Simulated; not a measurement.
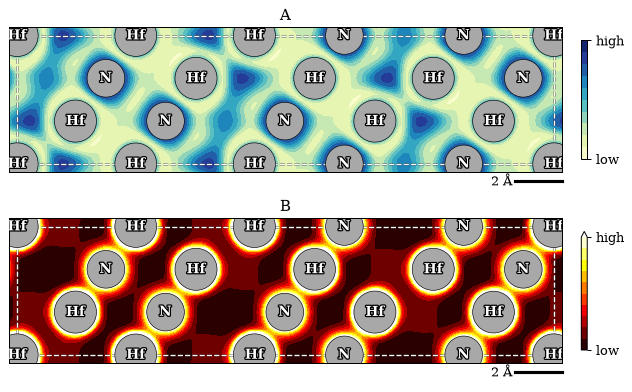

Hf$_{3}$N$_{2}$: 2 fields on the (110) plane of the conventional cell, with unlabelled colour scales. Grey discs cover the atomic cores.

Space group R-3m; a cell that goes back to a database of computed crystals (as listed there, or changed since), not necessarily the ambient phase.

Computed with DFT PBEsol, scalar-relativistic, plane waves, PAW.

```xyz
15
Lattice="3.1933 0.0000 0.0000 -1.5967 2.7655 0.0000 0.0000 0.0000 23.1246" Properties=species:S:1:pos:R:3 pbc="T T T"
Hf    1.5967    0.9218    2.5971
Hf    0.0000    1.8437   10.3052
Hf    0.0000    0.0000   18.0136
Hf    0.0000    0.0000    5.1110
Hf    1.5967    0.9218   12.8193
Hf    0.0000    1.8437   20.5274
Hf    0.0000    0.0000    0.0000
Hf    1.5967    0.9218    7.7081
Hf    0.0000    1.8437   15.4165
N     0.0000    1.8437    6.4240
N     0.0000    0.0000   14.1321
N     1.5967    0.9218   21.8402
N     0.0000    1.8437    1.2843
N     0.0000    0.0000    8.9924
N     1.5967    0.9218   16.7006
```

Question: Match the panels to the quantities (electron localisation function and valence pseudo-density).

Answer: Panel A: electron localisation function. Panel B: valence pseudo-density. From the grid: Hf–N (2.25 Å): ρ at the midpoint is about 0.54 e/Å³; the ELF peaks at about 0.80 in the valence shell of N, 0.6 Å from its nucleus, and drops to about 0.15 between the two atoms: no localised pair shows between them. Hf–Hf (3.12 Å): ρ is about 0.21 e/Å³ halfway; the ELF is about 0.30 at the midpoint; no shared electron pair shows on this line.
